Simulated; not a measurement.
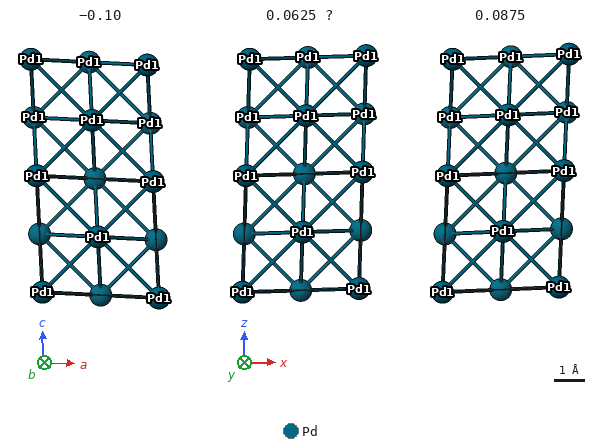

Solid Pd (Fm-3m): the cell is strained in shear in the xz plane, with the atoms kept at their fractional coordinates. x, y and z are the Cartesian axes of the input. Style: ball-and-stick. Shown: the conventional cell (4 times the calculation's cell), repeated 1 × 2 × 2 with one cell outlined, along the b axis. Lengths and directions refer to the drawn axes.

All numbers below come from an electronic-structure code, DFT PBE, scalar-relativistic, plane waves, PAW. (plane-wave cutoff 420 eV; k-point mesh 20 × 20 × 20; occupations gaussian; smearing width 0.15 eV; no spin polarisation). Energies (free energies at the smearing named) are counted from the cell as listed in its source, which wasn't relaxed.

```tsv
engineering shear strain	energy change (meV/atom)
−0.1000	42.4
−0.0500	10.0
0.0000	0.0
0.0125	0.6
0.0250	2.4
0.0375	5.5
0.0625	?
0.0750	23.0
0.0875	31.9
```

### Estimate the missing energy from the other rows, and compare with the calculation.

A straight line between the two neighbours gives 17.2 meV/atom. A cubic through the four nearest rows (0.0250, 0.0375, 0.0750, 0.0875) gives, with Lagrange weights, (−0.2000)(2.4) + (0.5000)(5.5) + (1.0000)(23.0) + (−0.3000)(31.9) = 15.7 meV/atom. The calculation gives 15.8 meV/atom, so the cubic is 0.1 meV/atom too low and the straight line 1.4 meV/atom too high, as the curve bends upwards here.

The whole profile:

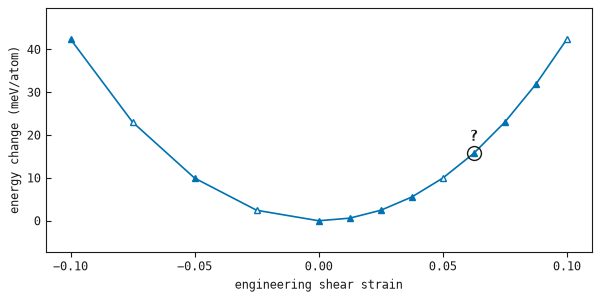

Run times: 9 of the runs behind this (PBE single point) needed 2.6 to 14 s of wall time each (median 10 s), on one thread of Arm Neoverse V1 or Arm Neoverse V2. Launch command: `dft run input.yaml --threads 1 --pin off --max-ram 2560MiB --backend cpu --events-out ev --progress --plain --runs-dir out`. The hosts were shared with other jobs. The program was a development build.
